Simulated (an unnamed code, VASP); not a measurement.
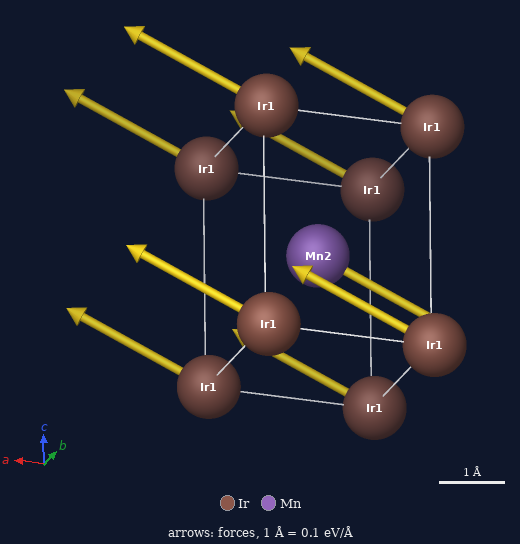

MnIr (2 atoms) with its atoms moved off their places at random, by some hundredths of an ångström. The arrows are the forces from VASP (PBE potentials, release 64 Ir, Mn_pv). The parent cell is a structure as deposited in the Crystallography Open Database.

```
Ir Mn
1.0
     2.72590    0.00000    0.00000
     0.00000    2.72590    0.00000
     0.00000    0.00000    3.64300
Ir Mn
1 1
Direct
  0.98584 0.01354 0.99862
  0.50035 0.51040 0.50239
```

The same cell was run in three programs or potential sets. Alike in all runs: functional PBE; k mesh 10 × 10 × 7 on the run's cell of 2 atoms; occupations fermi-dirac, width 0.05 eV; collinear spin, ferromagnetic start; no spin-orbit coupling. The table gives the Cartesian components of the force on Ir1; with the net force removed, that on Mn2 is equal and opposite.

| program | Fx on Ir1 (eV/Å) | Fy on Ir1 (eV/Å) | Fz on Ir1 (eV/Å) |
| --- | --- | --- | --- |
| VASP (PBE potentials, release 64 Ir, Mn_pv) | 0.177 | -0.038 | 0.100 |
| unnamed-code LAPW (all-electron) | ? | ? | ? |
| unnamed code (unnamed-code PAW) | 0.174 | -0.038 | 0.098 |

Question: Estimate the row of unnamed-code LAPW (all-electron).

Answer: (0.175, -0.038, 0.098) eV/Å on Ir1. The medians of the other rows are 0.175, -0.038, 0.099 eV/Å.

Question: How well do the programs agree?

Answer: The size of the force spans 0.204 to 0.206 eV/Å. Against the median force vectors, the rows deviate by 0.001 eV/Å rms or less as a rule and by 0.002 eV/Å at most. With one functional throughout, the spread comes from potentials, basis sets and numerical settings, or from slightly different magnetic solutions. Deviations count direction as well as size.

Caveat: a cell with one magnetic atom can't hold antiferromagnetic order, which such compounds often take.

Wall times: PBE single point in the unnamed code (2 runs), 43 s to 6.6 min each on 2 threads of Arm Neoverse V1. Each time covers all that its run computed. The hosts were shared, so the times are rough. The unnamed code was a development build.
